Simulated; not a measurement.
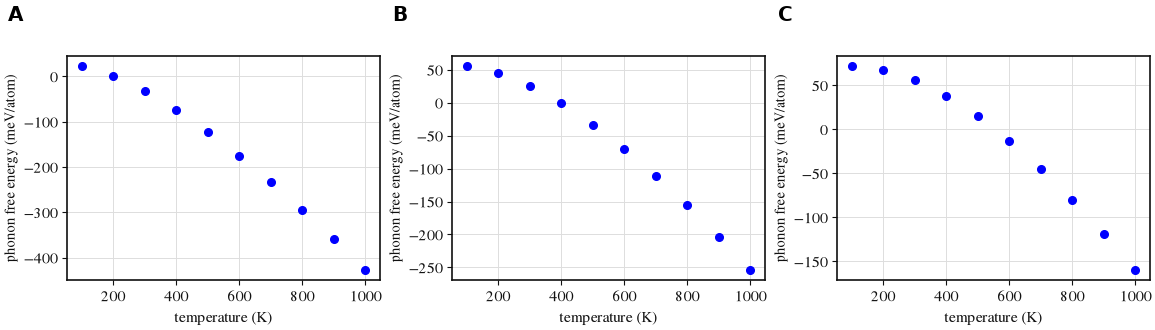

Each panel shows the phonon free energy against temperature for one of these solids: MgO, Fm-3m (No. 225), 9.4 Å³/atom; PbF₂, Fm-3m (No. 225), 17.1 Å³/atom; YN, F-43m (No. 216), 17.8 Å³/atom.

Calculation: plane-wave density functional theory, PAW datasets, Gaussian smearing 0.05 eV: harmonic lattice thermodynamics at fixed volume from displacements in the supercell given; kB is Boltzmann's constant. Level: PBEsol, no spin polarisation.

**Match the panels to the solids.**

A is PbF₂ (phonon free energy from −427 meV/atom to 23 meV/atom); B is YN (phonon free energy from −254 meV/atom to 56 meV/atom); C is MgO (phonon free energy from −160 meV/atom to 72 meV/atom).

Timing: 3 timed runs behind this (PBEsol phonon) took 91 s to 3.2 min of wall time each, on 4 threads of Arm Neoverse N1 or Arm Neoverse V1. The hosts were shared, and the program was a development build.
